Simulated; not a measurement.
```xyz
4
Lattice="3.5590 3.5590 0.0000 -3.5590 3.5590 0.0000 0.0000 0.0000 3.5590" Properties=species:S:1:pos:R:3 pbc="T T T"
Y     1.6734    1.6734    1.6295
Y     1.6734    5.2324    1.6295
Au    0.0000    0.0000    0.0000
Au    0.0000    3.5590    0.0000
```

Space group Cm; changed on purpose from its base cell (atom 1 (Y) moved by (-0.150, -0.150) A along [1 1 0] and z); not relaxed (largest force 0.6 eV/Å); computed pressure about 3 GPa in this cell.

Computed with DFT r2SCAN, scalar-relativistic, plane waves, PAW.

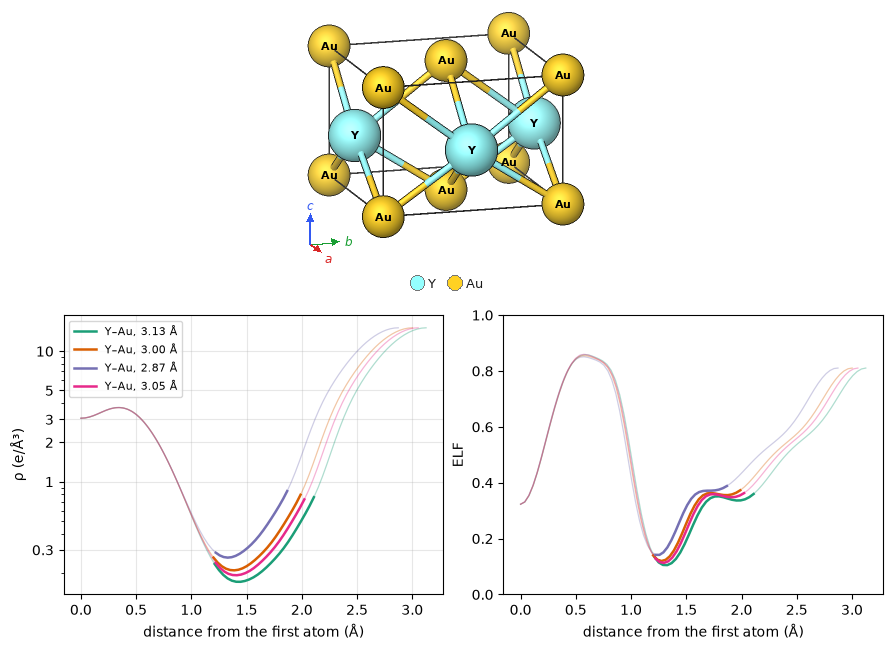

YAu. Valence electron density and electron localisation function along straight lines between neighbouring atoms. Thin, pale parts lie inside the atomic spheres. The structure is drawn too.

Core electrons are frozen (PAW), and the valence fields are smoothed inside the atomic spheres.

> Compare the contacts.

Y–Au (3.13 Å): the density is about 0.18 e/Å³ at the midpoint; the ELF is about 0.25 at the midpoint: no shared electron pair shows on this line.
Y–Au (3.00 Å): the density is about 0.23 e/Å³ at the midpoint; the ELF is about 0.25 at the midpoint: no shared electron pair shows on this line.
Y–Au (2.87 Å): ρ at the midpoint is about 0.28 e/Å³; the ELF is about 0.25 at the midpoint; no localised pair shows between them.
Y–Au (3.05 Å): ρ is about 0.21 e/Å³ halfway; the ELF is about 0.25 at the midpoint (no shared electron pair shows on this line).

Run time: the r2SCAN single point behind this (2 atoms in its input) took 2.6 min (wall time) on one thread of Arm Neoverse V2, with a peak memory of 1 GiB. Command: `dft run input.yaml --threads 1 --pin off --max-ram 2560MiB --backend cpu --events-out ev --progress --plain --runs-dir out`. The host was shared, so the time is rough. The program was a development build.
